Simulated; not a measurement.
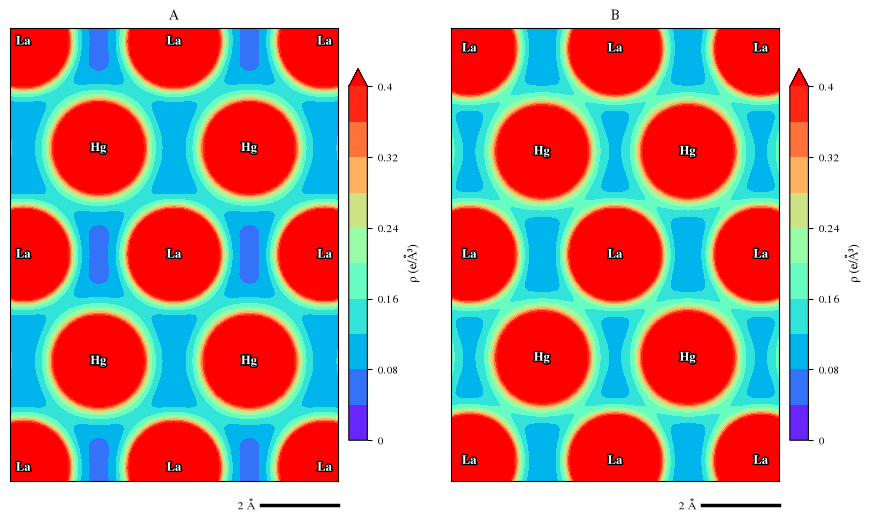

LaHg. The valence charge density (pseudo) of two cells that differ in size, on the (011̄) plane of each (indices in the axes of the calculation cell), at one length scale and on one colour scale; one has 27.1 and the other 29.9 Å³ an atom.

Computed with an electronic-structure code, DFT, LDA, PAW with the program's default frozen-core files, scalar-relativistic.

Which panel shows the smaller cell, and what does the compression change?

Answer. Panel B is the smaller cell, by 9 % in volume. From the larger cell to the smaller, La–Hg goes from 3.39 to 3.28 Å, and the density at its midpoint from 0.14 to 0.16 e/Å³; the pressure goes from −4.7 to 0.6 GPa.

Of two timed runs behind this (inputs of 2 atoms), the shorter took 6 s of wall time and the longer 6.1 s, on one thread of Intel Xeon Platinum 8375C (Ice Lake). The hosts were shared, and the program was a development build.
